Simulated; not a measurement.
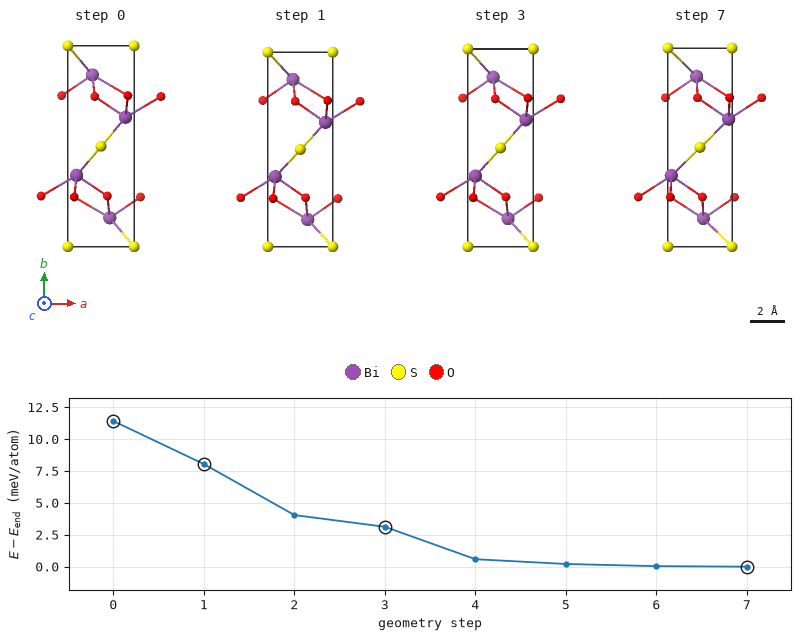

Frames of a relaxation of crystalline Bi₂SO₂ (set up in Pnnm), marked on the history of the run. The picture is a ball-and-stick view of the cell of the calculation, seen along the c axis.

Case: relaxed again under DFT PBE+D3(BJ), scalar-relativistic, plane waves, PAW.

The calculation used DFT PBE+D3(BJ), scalar-relativistic, plane waves, PAW.

Input
```yaml
crystal:
  lattice:
    - [3.9818063029, 0.0, 0.0]
    - [0.0, 12.0820042002, 0.0]
    - [0.0, 0.0, 3.885978527]
  atoms:
    - { symbol: Bi, position: [0.3689741797, 0.8555187144, 0.5] }
    - { symbol: Bi, position: [0.6310258203, 0.1444812856, 0.5] }
    - { symbol: Bi, position: [0.8689741797, 0.6444812856, 0.0] }
    - { symbol: Bi, position: [0.1310258203, 0.3555187144, 0.0] }
    - { symbol: S, position: [0.0, 0.0, 0.0] }
    - { symbol: S, position: [0.5, 0.5, 0.5] }
    - { symbol: O, position: [0.4046552951, 0.747721928, 0.0] }
    - { symbol: O, position: [0.5953447049, 0.252278072, 0.0] }
    - { symbol: O, position: [0.9046552951, 0.752278072, 0.5] }
    - { symbol: O, position: [0.0953447049, 0.247721928, 0.5] }
basis:
  ecutwfc: 420
kpoints:
  mp_grid: { grid: [8, 4, 8] }
hamiltonian:
  xc: pbe
  dispersion: d3bj
scf:
  occupations: { method: gaussian, width: 0.02 }
output:
  forces: true
  stress: true
  eigenvalues: true
  write_density: true
  write_potential: true
  elf: true
  volumetric_format: npy
relax:
  adjacent_minimum: "off"
  f_tol: 0.005
  max_steps: 50
  cell: { stress_tol: 0.05 }
```

Run as
```bash
dft run input.yaml --threads 2 --pin off --max-ram 5120MiB --backend cpu --events-out ev --progress --plain --runs-dir out
```

Question: Describe the path.

Answer: The run was cut off at its time limit before it had confirmed the relaxation, so the last structure need not be the relaxed one. The largest moves relative to the cell, 0.30 Å, are those of Bi1, Bi2, Bi3 and Bi4. Bi2 goes along −a. Largest moves by element: Bi 0.30 Å, O 0.22 Å. S stays in place. The volume changes by −5.5 %, with a 3.982 → 3.854 Å (−3.2 %), b 12.082 → 11.946 Å (−1.1 %), c 3.886 → 3.839 Å (−1.2 %). Some distances before and after: Bi1–O9 2.471 → 2.363 Å, Bi1–S5 2.997 → 3.088 Å, Bi1–O9 (another image) 2.230 → 2.269 Å, Bi1–O7 2.343 → 2.315 Å. Among the angles between lasting bonds that change: S5–Bi2–O8 153.0° → 146.7°, S5–Bi2–O10 135.8° → 140.1°, Bi1–S5–Bi2 99.2° → 103.1°. The space group stays Pnnm (No. 58). Over 7 geometry steps the energy falls by 11.4 meV per atom. The largest force component goes from 0.0032 to 0.0043 eV/Å. Pressure: −2.66 GPa at the start and 0.03 GPa at the end. From step 0 to 1: Bi atoms move most (0.09 Å), volume −6.8 %, energy −3.4 meV per atom. From step 1 to 3: Bi atoms move most (0.03 Å), volume +3.4 %, energy −4.9 meV per atom. From step 3 to 7: Bi atoms move most (0.24 Å), volume −1.9 %, energy −3.1 meV per atom.

Time and hardware: the PBE+D3(BJ) cell relaxation behind this (10 atoms in its input) was stopped at its time limit after 4.4 min of wall time on 2 threads of Arm Neoverse V2, with a peak memory of 0.87 GiB. The host was shared, so the time is rough. The program was a development build.
